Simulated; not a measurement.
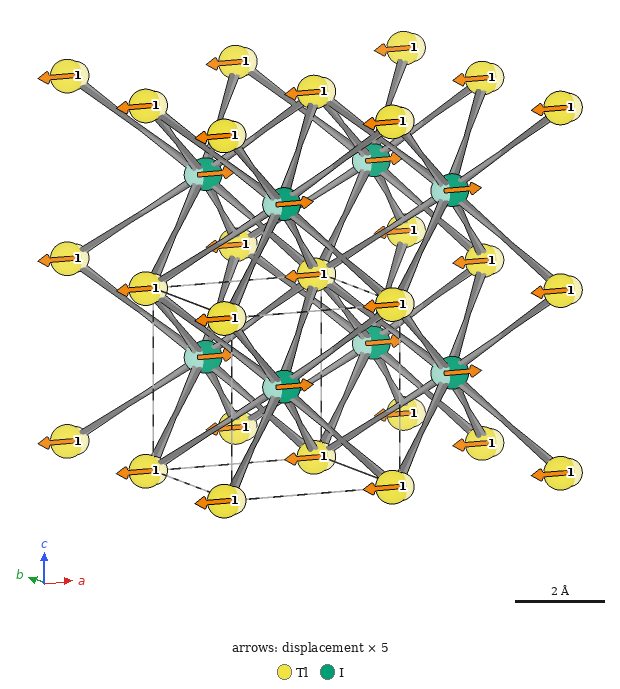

A symmetric starting cell of TlI, drawn pale, and a changed version of it, drawn solid. The orange arrows show how the atoms are displaced, magnified 5 times. A ball-and-stick model of the cell of the calculation, repeated 2 × 2 × 2 with one cell outlined, seen slightly off an axis.

Level of theory: DFT PBE, scalar-relativistic, plane waves, PAW. (plane-wave cutoff 420 eV; k-point mesh 6 × 6 × 6; occupations gaussian; smearing width 0.02 eV; no spin polarisation)

**Describe the change and its computed effect.**

Atoms are displaced by 0.19 Å: I 0.19 Å along +a, Tl 0.19 Å along −a. No relaxation follows. The starting cell wasn't computed here and needn't be at equilibrium, so the pressure needn't be due to the change alone. Among the bonded contacts that change: I–Tl 3.636 → 3.433 to 3.864 Å. The space group (tolerance 0.01 Å) goes from Pm-3m (No. 221) to P4mm (No. 99). The pressure is 1.8 GPa (not all of it need come from the change, since the unchanged cell can be under pressure at this level too). The largest forces, 0.18 eV/Å, act on Tl and I; on the Tl atom it points along +a. The forces point straight back along the displacements (cosine −1.00).

Timing: the PBE single point behind this (2 atoms in its input) took 8.6 s of wall time on one thread (processor not recorded). The command was `dft run input.yaml --threads 1 --pin off --max-ram 1331MiB --backend cpu --events-out ev --progress --plain --runs-dir out`. The program was a development build.
